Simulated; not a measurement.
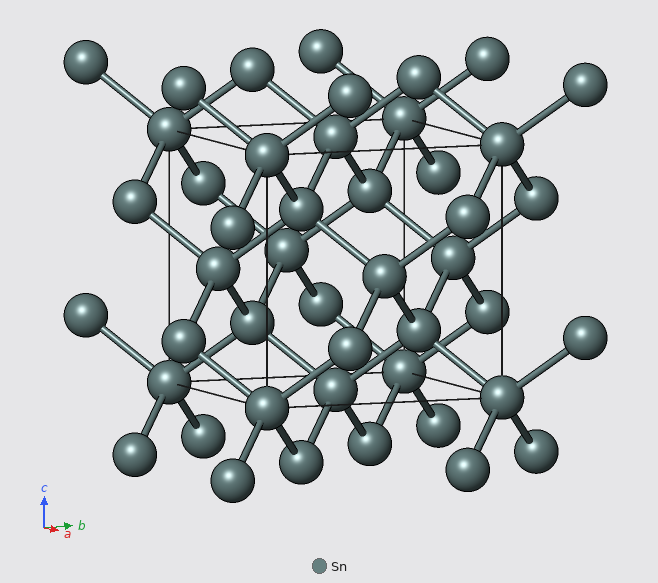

Structure drawing (ball-and-stick), viewed slightly off an axis. Thin lines show the conventional unit cell, with boundary atoms drawn in all their periodic places. Bonds that leave the box are completed with the atoms at their other ends.

Sn, diamond, space group Fd-3m (No. 227), a = 6.655 Å, b = 6.655 Å, c = 6.655 Å, α = 90.00°, β = 90.00°, γ = 90.00°. The structure comes from a structure as deposited in the Crystallography Open Database. Earlier steps of the study, as a rule a relaxation of our own, may have changed the cell and positions, so they can lie some per cent off the listed ones. The program was used for an electronic-structure calculation on it.

This one geometry was computed with an electronic-structure code (DFT, plane waves, PAW) at four levels of theory: r2SCAN, PBEsol, PBE with spin-orbit coupling and PBE.

Which level gives the highest pressure at this volume, and what does that say about its equilibrium volume?

Highest: PBE with spin-orbit coupling (0.0 GPa) and PBE (0.0 GPa), which points to the largest equilibrium volume. Lowest, with the smallest volume: r2SCAN (-1.6 GPa) and PBEsol (-1.9 GPa). Levels within 0.5 GPa of each other can't be told apart.

How does the band gap change with the level of theory?

All levels give a metal.

Collect the results in a table.

| level | cutoff (eV) | k-mesh of the run's cell | gap (eV) | pressure (GPa) |
| --- | --- | --- | --- | --- |
| r2SCAN | 500 | 12×12×12 | metal | -1.6 |
| PBEsol | 420 | 12×12×12 | metal | -1.9 |
| PBE with spin-orbit coupling | 420 | 12×12×12 | metal | 0.0 |
| PBE | 420 | 12×12×12 | metal | 0.0 |

Gaps are taken on the k-mesh, the band path or extra points of each run.

Wall time of the runs with 2 atoms in the input: PBE single point, 34 s; PBEsol single point, 40 s; PBE single point with spin-orbit coupling, 55 s; r2SCAN single point, 60 s. They ran on one thread of Arm Neoverse V1 or Intel Xeon Platinum 8259CL (Skylake/Cascade Lake). Launch command: `dft run input.yaml --threads 1 --pin off --max-ram 2560MiB --backend cpu --events-out ev --progress --plain --runs-dir out`. This isn't a like-for-like benchmark. The hosts were shared with other jobs. The program was a development build.
